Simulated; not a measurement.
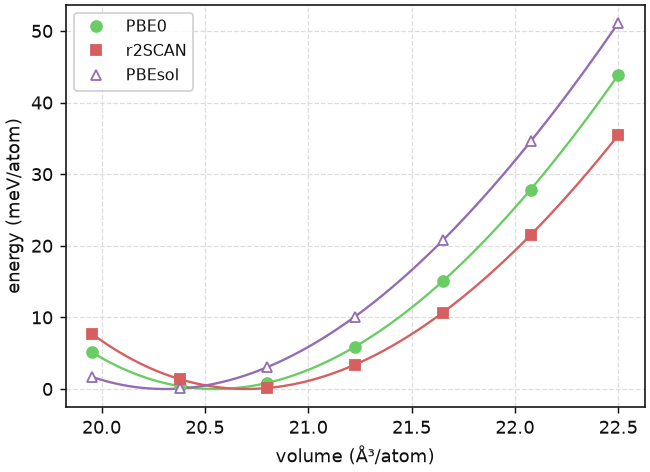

The plot gives the computed energy against volume, with one curve for each functional, for InP (space group Fm-3m).

Calculation: plane-wave DFT, no spin polarisation; energies at scaled volumes of the given cell, shape and fractions fixed, counted from the fit's minimum, third-order Birch-Murnaghan fit. All runs: no spin polarisation.

occupations Fermi–Dirac; smearing width 0.05 eV; potentials built-in PAW.

Settings that differ: PBE0: density cutoff 1680 eV, wave cutoff 420 eV, k mesh 4×4×4; r2SCAN: density cutoff 2000 eV, wave cutoff 500 eV, k mesh 8×8×8; PBEsol: density cutoff 1680 eV, wave cutoff 420 eV, k mesh 8×8×8.

Q: Order the curves by fitted equilibrium volume, smallest first.

A: PBEsol 20.307, PBE0 20.549, r2SCAN 20.700 Å³/atom.

Limits of the calculation: coarse k mesh (PBE0).

Cost: 24 timed runs behind this (inputs of 2 atoms) took 1.3 to 91 s of wall time each (median 3.4 s), on 2 threads of Arm Neoverse N1. The hosts were shared, so the times are rough. The program was a development build.
